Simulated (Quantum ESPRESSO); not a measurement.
## Relaxation of cell and atoms of Os

The run: relaxation of cell and atoms of Os (P6₃/mmc, 2 atoms in the cell). Method and program: Kohn-Sham DFT of a periodic cell, OLYP with D4, PseudoDojo 0.4.1 SR PBE standard, no spin polarisation (Quantum ESPRESSO 7.5).

The structure derives from an entry of the Crystallography Open Database.

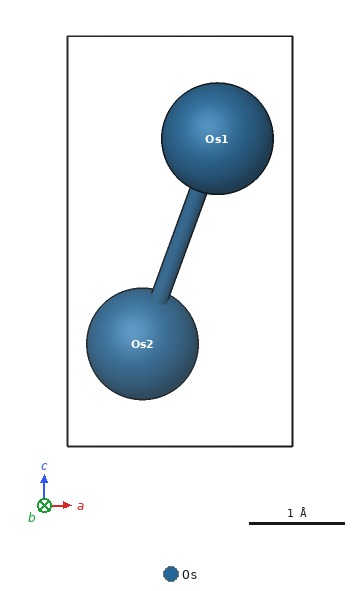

*The structure (ball-and-stick view of the cell of the calculation, along the b axis; atoms are numbered from 1 in the order of the input).*

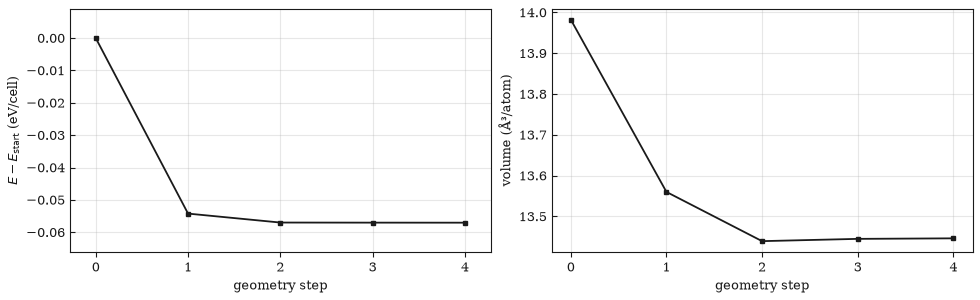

*Progress of the relaxation, step by step (steps are counted from 0).*

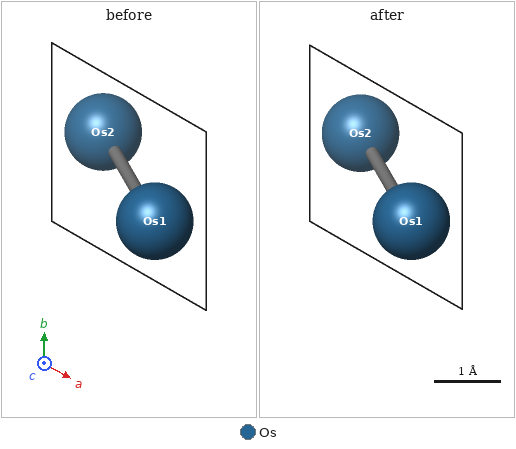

*Before (left) and after (right) the relaxation, at one scale (ball-and-stick view of the cell of the calculation, along the c axis).*

Over 4 geometry steps the energy falls by 57.0 meV per cell of the calculation. All forces vanish by symmetry, so only the cell relaxes. The atoms keep their places relative to the cell (all moves are under 0.005 Å). The drawn cell changes as follows: a = b 2.734 → 2.697 Å (−1.3 %), c 4.320 → 4.268 Å (−1.2 %); the volume changes by −3.8 %. Distances before and after: Os1–Os1 2.734 → 2.697 Å, Os1–Os2 2.675 → 2.642 Å. The space group stays P6_3/mmc (No. 194). (Atoms are counted from 1 in the order of the input.)

The input and output of the run follow.

### The input
```python
import numpy as np
from ase.calculators.espresso import Espresso, EspressoProfile
import spglib
from ase import Atoms
from ase.io import read

atoms = read('Os.cif')
cell, pos, num = spglib.standardize_cell((atoms.cell[:], atoms.get_scaled_positions(), atoms.numbers), to_primitive=True, symprec=1e-4)
atoms = Atoms(numbers=num, cell=cell, scaled_positions=pos, pbc=True)

input_data = {
    'control': {'calculation': 'scf', 'prefix': 'pwscf', 'outdir': './tmp', 'tprnfor': True, 'tstress': True, 'disk_io': 'low'},
    'system': {'ecutwfc': 74.0, 'nbnd': 24, 'input_dft': 'XC-000I-000I-110L-131L-000I-000I', 'occupations': 'smearing', 'smearing': 'fd', 'degauss': 0.00367493},
    'electrons': {'conv_thr': 4e-10, 'electron_maxstep': 120, 'mixing_beta': 0.5},
}
pseudopotentials = {'Os': 'Os.upf'}
profile = EspressoProfile(command='pw.x', pseudo_dir='pseudo')
dft = Espresso(profile=profile, input_data=input_data, pseudopotentials=pseudopotentials, kpts=(11, 11, 6), koffset=(0, 0, 0))
from ase.calculators.mixing import SumCalculator
from dftd4.ase import DFTD4
d4 = DFTD4(method='olyp')
atoms.calc = SumCalculator([dft, d4])

from ase.optimize import BFGS
from ase.filters import FrechetCellFilter
done = BFGS(FrechetCellFilter(atoms), trajectory='opt.traj').run(fmax=0.02, steps=30)
print('converged', done)
print('cell (A)', np.round(atoms.cell.cellpar(), 5))
print(f'energy {atoms.get_potential_energy():.8f} eV')
print('forces (eV/A)')
print(np.round(atoms.get_forces(), 6))
print('stress (eV/A^3, Voigt)')
print(np.round(atoms.get_stress(), 8))
print(f'Fermi level {dft.get_fermi_level():.4f} eV')
print(f'D4 part {d4.get_potential_energy(atoms):.8f} eV')
atoms.write('final.traj')
```

### File Os.cif
```
data_Os
_cell_length_a 2.73410000
_cell_length_b 2.73410000
_cell_length_c 4.31970000
_cell_angle_alpha 90.00000000
_cell_angle_beta 90.00000000
_cell_angle_gamma 120.00000000
_space_group_name_H-M_alt 'P6_3/mmc'
_space_group_name_Hall '-P 6c 2c'
_space_group_IT_number 194
loop_
_space_group_symop_operation_xyz
'x,y,z'
'-x,-y,-z'
'x-y,x,z+1/2'
'-x+y,-x,-z+1/2'
'-y,x-y,z'
'y,-x+y,-z'
'-x,-y,z+1/2'
'x,y,-z+1/2'
'-x+y,-x,z'
'x-y,x,-z'
'y,-x+y,z+1/2'
'-y,x-y,-z+1/2'
'-y,-x,-z+1/2'
'y,x,z+1/2'
'-x,-x+y,-z'
'x,x-y,z'
'-x+y,y,-z+1/2'
'x-y,-y,z+1/2'
'y,x,-z'
'-y,-x,z'
'x,x-y,-z+1/2'
'-x,-x+y,z+1/2'
'x-y,-y,-z'
'-x+y,y,z'
loop_
_atom_site_label
_atom_site_type_symbol
_atom_site_symmetry_multiplicity
_atom_site_Wyckoff_symbol
_atom_site_fract_x
_atom_site_fract_y
_atom_site_fract_z
_atom_site_occupancy
Os1 Os 2 c 0.6666666667 0.3333333333 0.7500000000 1
```

Command:
```bash
OMP_NUM_THREADS=1 python run.py
```

### Output
```
Step          Energy          fmax
BFGS:    0    -5524.947052        1.439800
BFGS:    1    -5525.001284        0.346524
BFGS:    2    -5525.004051        0.057957
BFGS:    3    -5525.004079        0.025280
BFGS:    4    -5525.004093        0.004644
converged True
cell (A) [  2.69732   2.69732   4.26809  90.       90.      120.     ]
energy -5525.00409343 eV
forces (eV/A)
[[ 0.  0. -0.]
 [-0. -0.  0.]]
stress (eV/A^3, Voigt)
[ 3.4536e-04  3.4536e-04 -1.5060e-05  0.0000e+00  0.0000e+00 -0.0000e+00]
Fermi level 27.2789 eV
D4 part -2.79405613 eV
```

### Results in brief

| quantity | value |
| --- | --- |
| outcome | converged |
| space group (tolerance 0.01 Å) | P6₃/mmc (194) |
| electrons treated | 32 |
| free energy | −5525.0046 eV |
| dispersion energy | −2.7941 eV |
| Fermi energy | 27.279 eV |
| gap on the k-point mesh | none (metallic) |
| pressure | −0.04 GPa |
| final volume | 26.89 Å³ |
| largest force (length of the vector) at the end | under 0.001 eV/Å |
| final cell | a = 2.697 Å, b = 2.697 Å, c = 4.268 Å, α = 90.00°, β = 90.00°, γ = 120.00° |
| hardware | 1 thread of Arm Neoverse V2, 24 GiB of memory available, shared host |
| wall time | 3 min |
| peak memory | 0.1 GiB |

### Remarks

Further notes kept with the run: potentials made for another functional. Points of doubt noted for this run: potentials made for another functional. Spin–orbit coupling is left out, which matters for Os.
